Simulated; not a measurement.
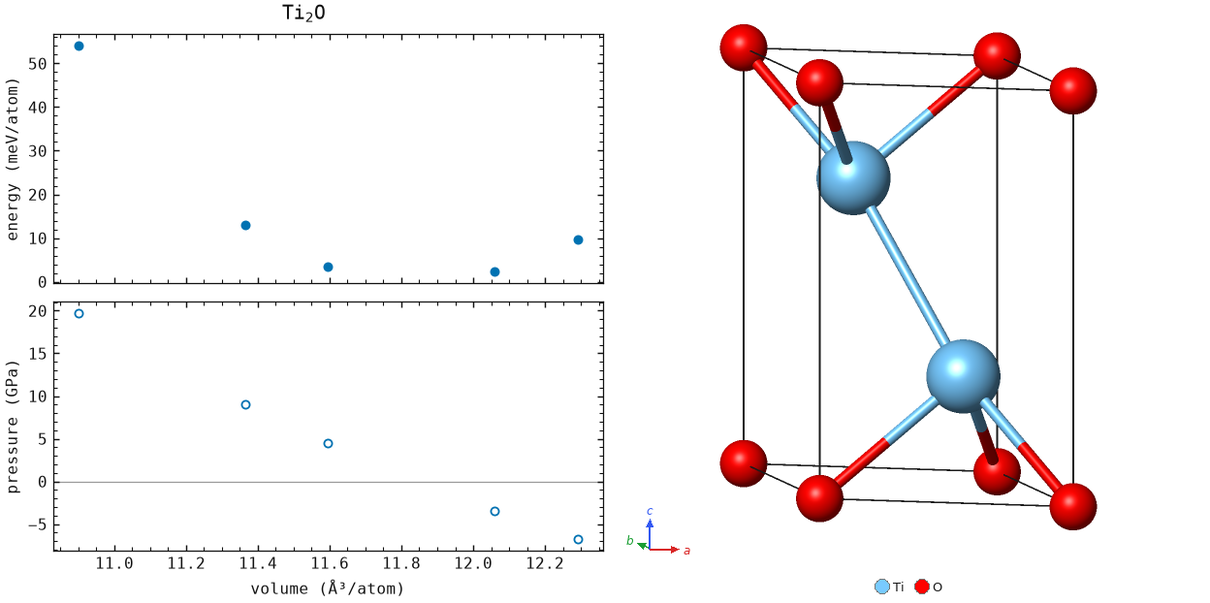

The picture above shows the energy and pressure against volume for Ti₂O, space group P-3m1 (No. 164). The conventional cell is drawn beside the plot.

Cell as given: a = 2.919 Å, b = 2.919 Å, c = 4.713 Å, α = 90.00°, β = 90.00°, γ = 120.00°; 3 atoms.

Computed with an electronic-structure code: plane-wave DFT, no spin polarisation; energies at scaled volumes of the given cell, shape and fractions fixed, counted from the fit's minimum, third-order Birch-Murnaghan fit. Level: PBEsol.

k mesh 10×10×6; occupations Fermi–Dirac; smearing width 0.05 eV; potentials built-in PAW; wave cutoff 420 eV; density cutoff 1680 eV.

The points at volume 11.13 Å³/atom and 11.83 Å³/atom are left out of the plot. What values does the calculation give there?

```tsv
volume (Å³/atom)	energy (meV/atom)	pressure (GPa)
11.13	29.74	14.08
11.83	0.03	0.31
```

Limits of the calculation: the atomic fractions, and in a volume scan the shape, are frozen while scaling, which makes layered, chain and framework solids too stiff.

Cost: a run of the PBEsol equation of state behind this (3 atoms in its input) took 14 s on one thread of Intel Xeon at 2.3 GHz. The host was shared, so the time is rough. The program was a development build.
